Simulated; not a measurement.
A periodic structure is given below.

```cif
data_structure
_symmetry_space_group_name_H-M 'P 1'
_symmetry_Int_Tables_number 1
_cell_length_a 5.1241
_cell_length_b 5.1241
_cell_length_c 13.5553
_cell_angle_alpha 90.000
_cell_angle_beta 90.000
_cell_angle_gamma 120.000
_cell_volume 308.23
loop_
_atom_site_label
_atom_site_type_symbol
_atom_site_fract_x
_atom_site_fract_y
_atom_site_fract_z
_atom_site_occupancy
Li1 Li 0.33333 0.66667 0.41667 1
Li2 Li 0.00000 0.00000 0.25000 1
Nb1 Nb 0.00000 0.00000 0.50000 1
Nb2 Nb 0.66667 0.33333 0.33333 1
O1 O 0.37543 0.00000 0.25000 1
O2 O 0.00000 0.37543 0.25000 1
O3 O 0.62457 0.62457 0.25000 1
O4 O 0.95790 0.66667 0.41667 1
O5 O 0.33333 0.29123 0.41667 1
O6 O 0.70877 0.04210 0.41667 1
Li3 Li 0.00000 0.00000 0.75000 1
Li4 Li 0.66667 0.33333 0.58333 1
Nb3 Nb 0.66667 0.33333 0.83333 1
Nb4 Nb 0.33333 0.66667 0.66667 1
O7 O 0.04210 0.33333 0.58333 1
O8 O 0.66667 0.70877 0.58333 1
O9 O 0.29123 0.95790 0.58333 1
O10 O 0.62457 0.00000 0.75000 1
O11 O 0.00000 0.62457 0.75000 1
O12 O 0.37543 0.37543 0.75000 1
Li5 Li 0.66667 0.33333 0.08333 1
Li6 Li 0.33333 0.66667 0.91667 1
Nb5 Nb 0.33333 0.66667 0.16667 1
Nb6 Nb 0.00000 0.00000 0.00000 1
O13 O 0.70877 0.66667 0.91667 1
O14 O 0.33333 0.04210 0.91667 1
O15 O 0.95790 0.29123 0.91667 1
O16 O 0.29123 0.33333 0.08333 1
O17 O 0.66667 0.95790 0.08333 1
O18 O 0.04210 0.70877 0.08333 1
```

Question: What crystal do these data define?

Answer: The material is LiNbO3. The lattice is rhombohedral (trigonal R) and the space group R-3c (No. 167). The cell holds 30 atoms (6 Li, 6 Nb, 18 O), Z = 6. Li is linked to three O in a trigonal planar arrangement at 1.92 Å. Around each Nb lie six O in an octahedral arrangement at 1.97 Å. Each O atom is coordinated by two Nb and one Li (1.97 Å to Nb, 1.92 Å to Li). The bonds build a three-dimensional framework.

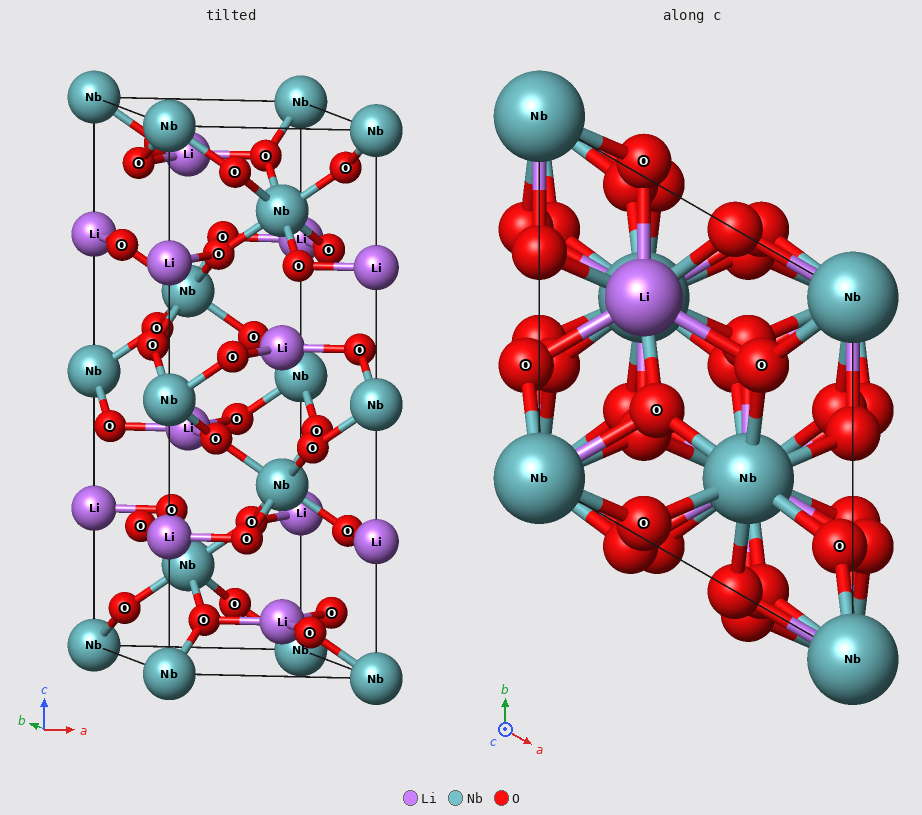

A ball-and-stick rendering, viewed slightly off an axis and along the c axis. The wireframe shows the conventional unit cell.

It derives from a measured structure from the Crystallography Open Database. Earlier steps of the study may have refined or changed the cell and positions. The program was used for an electronic-structure calculation on it.

The LDA single point behind this (10 atoms in its input) took 2.5 s of wall time on 2 threads of Intel Xeon 6975P-C (Granite Rapids), with a peak memory of 0.47 GiB. Launch command: `dft run input.yaml --threads 2 --pin off --max-ram 5120MiB --backend cpu --events-out ev --progress --plain --runs-dir out`. The host was shared, and the program was a development build.
